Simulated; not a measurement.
# Geometry relaxation, with input and output: C (part 4 of 4)

The same run, continued: C (slab, 7 atoms in the cell); DFT PBE+D3(BJ), scalar-relativistic, plane waves, PAW, spin-polarised; cutoff 420 eV, 12×12×1 k-mesh, Gaussian smearing of 0.05 eV, collinear spins. The structure derives from an entry of the Crystallography Open Database. The input holds or restrains some coordinates. It belongs to a series of runs on one base structure; here: C put at a hollow C-C site.

Geometry of the input (Å; fractional positions):
```
2.4650  0.0000  0.0000
-1.2325  2.1348  0.0000
0.0000  0.0000  25.6987
C  0.6667  0.3333  0.3308
C  0.3333  0.6667  0.3308
C  0.3333  0.6667  0.4611
C  0.0000  0.0000  0.4611
C  0.0000  0.0000  0.5914
C  0.6667  0.3333  0.5914
C  0.3333  0.6667  0.6124
```

Output, continued:
```
--- Relaxed structure (17 steps of the walk, 17 accepted, 0 SCFs on fresh bases) ---
  F+E_penalty+E_count = -1751.81603358 eV   max|allowed force component| = 1.360e-2 eV/Å
  atoms:
    - { symbol: C, position: [0.6666666666666667, 0.3333333333333333, 0.3307558716] }
    - { symbol: C, position: [0.3333333333333333, 0.6666666666666667, 0.3308185209] }
    - { symbol: C, position: [0.3333333333333333, 0.6666666666666667, 0.4614790486725091] }
    - { symbol: C, position: [5.436486218162794e-18, -9.236887547520014e-17, 0.46150690853057674] }
    - { symbol: C, position: [5.889012581436762e-18, -9.19163491119323e-17, 0.5929175297954364] }
    - { symbol: C, position: [0.6666666666666667, 0.3333333333333333, 0.5929546774068147] }
    - { symbol: C, position: [0.33333333333333337, 0.6666666666666667, 0.7248795157513824] }
--- Löwdin populations: 7 sites ---
  site symbol       q [e]    m [muB]
     0      C      3.9586     0.0000
     1      C      3.9599    -0.0000
     2      C      3.9640     0.0000
     3      C      3.9661    -0.0000
     4      C      3.9506    -0.0001
     5      C      3.9504    -0.0000
     6      C      4.0184    -0.0260
  spilling = 0.008286 (of n_electrons = 28.000000)
```

Trajectory as extended XYZ (Å, eV, eV/Å), 17 frames, from step=1 to step=17:
```
7
Lattice="2.4650 0.0000 0.0000 -1.2325 2.1348 0.0000 0.0000 0.0000 25.6987" Properties=species:S:1:pos:R:3:forces:R:3 step=1 energy=-1742.49269
C     1.2325    0.7116    8.5000    0.0000   0.0000   0.0107
C     0.0000    1.4232    8.5016    0.0000   0.0000  -0.0174
C     0.0000    1.4232   11.8486    0.0000   0.0000   0.0025
C     0.0000    0.0000   11.8502    0.0000   0.0000  -0.0207
C     0.0000    0.0000   15.1971    0.0000   0.0000  -4.8932
C     1.2325    0.7116   15.1987    0.0000   0.0000  -4.8777
C     0.0000    1.4232   15.7387    0.0000   0.0000   9.7959
7
Lattice="2.4650 0.0000 0.0000 -1.2325 2.1348 0.0000 0.0000 0.0000 25.6987" Properties=species:S:1:pos:R:3:forces:R:3 step=2 energy=-1743.41954
C     1.2325    0.7116    8.5000    0.0000   0.0000  -0.0118
C     0.0000    1.4232    8.5016    0.0000   0.0000  -0.0338
C     0.0000    1.4232   11.7578    0.0000   0.0000   0.0295
C     0.0000    0.0000   11.7585    0.0000   0.0000   0.0388
C     0.0000    0.0000   15.2488    0.0000   0.0000  -4.9423
C     1.2325    0.7116   15.2506    0.0000   0.0000  -4.9218
C     0.0000    1.4232   15.8849    0.0000   0.0000   9.8412
7
Lattice="2.4650 0.0000 0.0000 -1.2325 2.1348 0.0000 0.0000 0.0000 25.6987" Properties=species:S:1:pos:R:3:forces:R:3 step=3 energy=-1745.21256
C     1.2325    0.7116    8.5000    0.0000   0.0000   0.0281
C     0.0000    1.4232    8.5016    0.0000   0.0000  -0.0049
C     0.0000    1.4232   11.9505    0.0000   0.0000  -0.0411
C     0.0000    0.0000   11.9516    0.0000   0.0000  -0.0630
C     0.0000    0.0000   15.1375    0.0000   0.0000  -4.0572
C     1.2325    0.7116   15.1395    0.0000   0.0000  -4.0729
C     0.0000    1.4232   15.9782    0.0000   0.0000   8.2110
7
Lattice="2.4650 0.0000 0.0000 -1.2325 2.1348 0.0000 0.0000 0.0000 25.6987" Properties=species:S:1:pos:R:3:forces:R:3 step=4 energy=-1747.38837
C     1.2325    0.7116    8.5000    0.0000   0.0000   0.0288
C     0.0000    1.4232    8.5016    0.0000   0.0000  -0.0067
C     0.0000    1.4232   11.9427    0.0000   0.0000  -0.0778
C     0.0000    0.0000   11.9430    0.0000   0.0000  -0.0909
C     0.0000    0.0000   15.0463    0.0000   0.0000  -3.5262
C     1.2325    0.7116   15.0483    0.0000   0.0000  -3.6094
C     0.0000    1.4232   16.1734    0.0000   0.0000   7.2822
7
Lattice="2.4650 0.0000 0.0000 -1.2325 2.1348 0.0000 0.0000 0.0000 25.6987" Properties=species:S:1:pos:R:3:forces:R:3 step=5 energy=-1749.30263
C     1.2325    0.7116    8.5000    0.0000   0.0000   0.0302
C     0.0000    1.4232    8.5016    0.0000   0.0000  -0.0078
C     0.0000    1.4232   11.9394    0.0000   0.0000  -0.1423
C     0.0000    0.0000   11.9395    0.0000   0.0000  -0.1228
C     0.0000    0.0000   14.9523    0.0000   0.0000  -2.5339
C     1.2325    0.7116   14.9532    0.0000   0.0000  -2.6297
C     0.0000    1.4232   16.3683    0.0000   0.0000   5.4062
7
Lattice="2.4650 0.0000 0.0000 -1.2325 2.1348 0.0000 0.0000 0.0000 25.6987" Properties=species:S:1:pos:R:3:forces:R:3 step=6 energy=-1750.33359
C     1.2325    0.7116    8.5000    0.0000   0.0000   0.0267
C     0.0000    1.4232    8.5016    0.0000   0.0000  -0.0061
C     0.0000    1.4232   11.9305    0.0000   0.0000  -0.1954
C     0.0000    0.0000   11.9313    0.0000   0.0000  -0.1282
C     0.0000    0.0000   14.8640    0.0000   0.0000  -1.2636
C     1.2325    0.7116   14.8626    0.0000   0.0000  -1.2894
C     0.0000    1.4232   16.5633    0.0000   0.0000   2.8559
7
Lattice="2.4650 0.0000 0.0000 -1.2325 2.1348 0.0000 0.0000 0.0000 25.6987" Properties=species:S:1:pos:R:3:forces:R:3 step=7 energy=-1750.86589
C     1.2325    0.7116    8.5000    0.0000   0.0000   0.0178
C     0.0000    1.4232    8.5016    0.0000   0.0000  -0.0086
C     0.0000    1.4232   11.8884    0.0000   0.0000  -0.1856
C     0.0000    0.0000   11.8916    0.0000   0.0000  -0.1822
C     0.0000    0.0000   14.8062    0.0000   0.0000  -0.7177
C     1.2325    0.7116   14.8032    0.0000   0.0000  -0.6377
C     0.0000    1.4232   16.7580    0.0000   0.0000   1.7138
7
Lattice="2.4650 0.0000 0.0000 -1.2325 2.1348 0.0000 0.0000 0.0000 25.6987" Properties=species:S:1:pos:R:3:forces:R:3 step=8 energy=-1751.23341
C     1.2325    0.7116    8.5000    0.0000   0.0000   0.0070
C     0.0000    1.4232    8.5016    0.0000   0.0000  -0.0160
C     0.0000    1.4232   11.8365    0.0000   0.0000  -0.1609
C     0.0000    0.0000   11.8412    0.0000   0.0000  -0.2026
C     0.0000    0.0000   14.7598    0.0000   0.0000  -0.5660
C     1.2325    0.7116   14.7571    0.0000   0.0000  -0.4116
C     0.0000    1.4232   16.9527    0.0000   0.0000   1.3510
7
Lattice="2.4650 0.0000 0.0000 -1.2325 2.1348 0.0000 0.0000 0.0000 25.6987" Properties=species:S:1:pos:R:3:forces:R:3 step=9 energy=-1751.50111
C     1.2325    0.7116    8.5000    0.0000   0.0000  -0.0025
C     0.0000    1.4232    8.5016    0.0000   0.0000  -0.0231
C     0.0000    1.4232   11.7999    0.0000   0.0000  -0.1648
C     0.0000    0.0000   11.8055    0.0000   0.0000  -0.2215
C     0.0000    0.0000   14.6999    0.0000   0.0000  -0.2654
C     1.2325    0.7116   14.6992    0.0000   0.0000  -0.1338
C     0.0000    1.4232   17.1477    0.0000   0.0000   0.8109
7
Lattice="2.4650 0.0000 0.0000 -1.2325 2.1348 0.0000 0.0000 0.0000 25.6987" Properties=species:S:1:pos:R:3:forces:R:3 step=10 energy=-1751.64537
C     1.2325    0.7116    8.5000    0.0000   0.0000  -0.0259
C     0.0000    1.4232    8.5016    0.0000   0.0000  -0.0380
C     0.0000    1.4232   11.7234    0.0000   0.0000  -0.0899
C     0.0000    0.0000   11.7291    0.0000   0.0000  -0.1605
C     0.0000    0.0000   14.6854    0.0000   0.0000  -0.0609
C     1.2325    0.7116   14.6877    0.0000   0.0000  -0.0470
C     0.0000    1.4232   17.3424    0.0000   0.0000   0.4222
7
Lattice="2.4650 0.0000 0.0000 -1.2325 2.1348 0.0000 0.0000 0.0000 25.6987" Properties=species:S:1:pos:R:3:forces:R:3 step=11 energy=-1751.72632
C     1.2325    0.7116    8.5000    0.0000   0.0000  -0.0583
C     0.0000    1.4232    8.5016    0.0000   0.0000  -0.0619
C     0.0000    1.4232   11.6398    0.0000   0.0000   0.0063
C     0.0000    0.0000   11.6453    0.0000   0.0000  -0.0722
C     0.0000    0.0000   14.7091    0.0000   0.0000   0.0055
C     1.2325    0.7116   14.7137    0.0000   0.0000  -0.0800
C     0.0000    1.4232   17.5417    0.0000   0.0000   0.2605
7
Lattice="2.4650 0.0000 0.0000 -1.2325 2.1348 0.0000 0.0000 0.0000 25.6987" Properties=species:S:1:pos:R:3:forces:R:3 step=12 energy=-1751.76451
C     1.2325    0.7116    8.5000    0.0000   0.0000  -0.0549
C     0.0000    1.4232    8.5016    0.0000   0.0000  -0.0586
C     0.0000    1.4232   11.6490    0.0000   0.0000   0.0025
C     0.0000    0.0000   11.6540    0.0000   0.0000  -0.0632
C     0.0000    0.0000   14.7310    0.0000   0.0000   0.0545
C     1.2325    0.7116   14.7348    0.0000   0.0000  -0.0153
C     0.0000    1.4232   17.7417    0.0000   0.0000   0.1350
7
Lattice="2.4650 0.0000 0.0000 -1.2325 2.1348 0.0000 0.0000 0.0000 25.6987" Properties=species:S:1:pos:R:3:forces:R:3 step=13 energy=-1751.78776
C     1.2325    0.7116    8.5000    0.0000   0.0000  -0.0445
C     0.0000    1.4232    8.5016    0.0000   0.0000  -0.0512
C     0.0000    1.4232   11.6750    0.0000   0.0000  -0.0201
C     0.0000    0.0000   11.6772    0.0000   0.0000  -0.0061
C     0.0000    0.0000   14.8170    0.0000   0.0000   0.0120
C     1.2325    0.7116   14.8176    0.0000   0.0000   0.0368
C     0.0000    1.4232   17.9417    0.0000   0.0000   0.0731
7
Lattice="2.4650 0.0000 0.0000 -1.2325 2.1348 0.0000 0.0000 0.0000 25.6987" Properties=species:S:1:pos:R:3:forces:R:3 step=14 energy=-1751.80264
C     1.2325    0.7116    8.5000    0.0000   0.0000  -0.0349
C     0.0000    1.4232    8.5016    0.0000   0.0000  -0.0443
C     0.0000    1.4232   11.6989    0.0000   0.0000   0.0311
C     0.0000    0.0000   11.7022    0.0000   0.0000  -0.0069
C     0.0000    0.0000   14.9411    0.0000   0.0000   0.0258
C     1.2325    0.7116   14.9434    0.0000   0.0000  -0.0168
C     0.0000    1.4232   18.1355    0.0000   0.0000   0.0461
7
Lattice="2.4650 0.0000 0.0000 -1.2325 2.1348 0.0000 0.0000 0.0000 25.6987" Properties=species:S:1:pos:R:3:forces:R:3 step=15 energy=-1751.81029
C     1.2325    0.7116    8.5000    0.0000   0.0000  -0.0107
C     0.0000    1.4232    8.5016    0.0000   0.0000  -0.0274
C     0.0000    1.4232   11.7747    0.0000   0.0000  -0.0214
C     0.0000    0.0000   11.7759    0.0000   0.0000   0.0035
C     0.0000    0.0000   15.0156    0.0000   0.0000   0.0197
C     1.2325    0.7116   15.0165    0.0000   0.0000   0.0235
C     0.0000    1.4232   18.3303    0.0000   0.0000   0.0128
7
Lattice="2.4650 0.0000 0.0000 -1.2325 2.1348 0.0000 0.0000 0.0000 25.6987" Properties=species:S:1:pos:R:3:forces:R:3 step=16 energy=-1751.81530
C     1.2325    0.7116    8.5000    0.0000   0.0000   0.0082
C     0.0000    1.4232    8.5016    0.0000   0.0000  -0.0151
C     0.0000    1.4232   11.8501    0.0000   0.0000  -0.0036
C     0.0000    0.0000   11.8519    0.0000   0.0000  -0.0077
C     0.0000    0.0000   15.1769    0.0000   0.0000  -0.0221
C     1.2325    0.7116   15.1760    0.0000   0.0000   0.0324
C     0.0000    1.4232   18.5252    0.0000   0.0000   0.0079
7
Lattice="2.4650 0.0000 0.0000 -1.2325 2.1348 0.0000 0.0000 0.0000 25.6987" Properties=species:S:1:pos:R:3:forces:R:3 step=17 energy=-1751.81603
C     1.2325    0.7116    8.5000    0.0000   0.0000   0.0102
C     0.0000    1.4232    8.5016    0.0000   0.0000  -0.0141
C     0.0000    1.4232   11.8594    0.0000   0.0000  -0.0104
C     0.0000    0.0000   11.8601    0.0000   0.0000   0.0136
C     0.0000    0.0000   15.2372    0.0000   0.0000   0.0064
C     1.2325    0.7116   15.2382    0.0000   0.0000  -0.0065
C     0.0000    1.4232   18.6285    0.0000   0.0000   0.0008
```

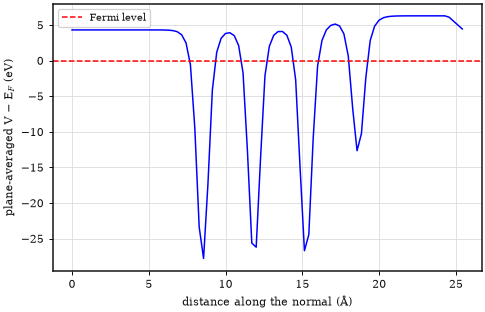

**Figure 1.** Plane average of the electrostatic potential energy of an electron across the cell, from the Fermi level. The vacuum level lies 6.28 eV above the Fermi level on the upper side and 4.30 eV on the lower.

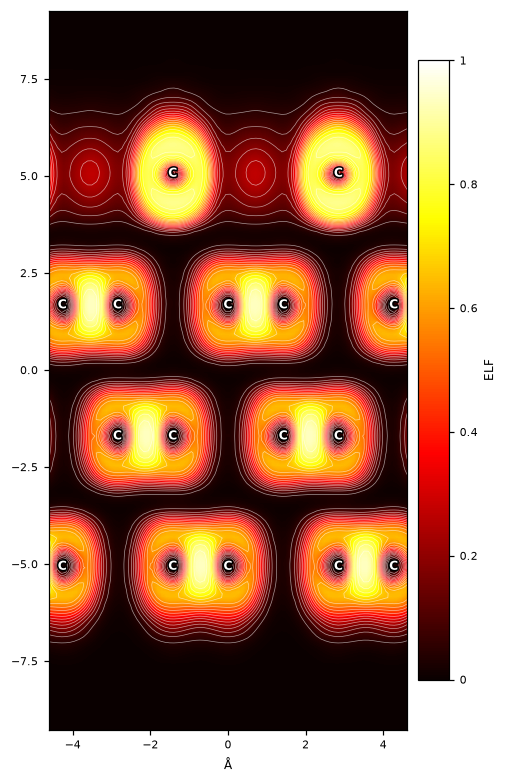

**Figure 2.** ELF on the (110) plane of the calculation cell, a cut from vacuum to vacuum. C–C (1.42 Å): the ELF peaks at about 0.95 between the atoms, which marks a covalent bond. In a PAW calculation such maps are meaningful between the atoms, not at the nuclei.

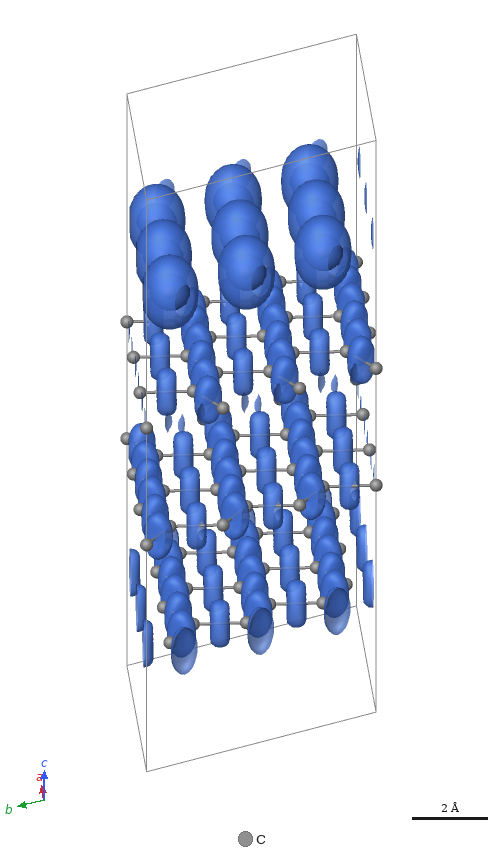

**Figure 3.** Isosurface of the electron localisation function at 0.8 (blue), seen at an oblique angle. Core shells and regions of very low density are left out. Sticks mark near contacts. Along the contacts the grid gives the following. C–C (1.42 Å): the ELF peaks at about 0.95 between the atoms, as expected for localised, shared-pair bonding.

Key numbers:

- outcome: converged under the restraints of the input
- electrons treated: 28
- free energy: −1751.8160 eV
- vacuum level above the Fermi level, top face: 6.28 eV
- vacuum level above the Fermi level, bottom face: 4.30 eV
- Fermi energy: 0.325 eV
- gap on the k-point mesh: 0.05 eV
- net moment of the cell: −0.03 μB
- integrated absolute moment: 0.03 μB
- final volume: 135.24 Å³
- vacuum level above the Fermi level (upper face): 6.28 eV
- largest force (length of the vector) at the end, held atoms and coordinates included: 0.014 eV/Å
- hardware: 1 thread of Arm Neoverse N1, 24 GiB of memory available, shared host
- wall time: 16 min
- peak memory: 0.47 GiB

The electronic state found may not be the lowest one. Notes on the run: the magnetisation did not meet its threshold; starting moments were lost or changed; the exchange-correlation potential is rough where the density is thin.
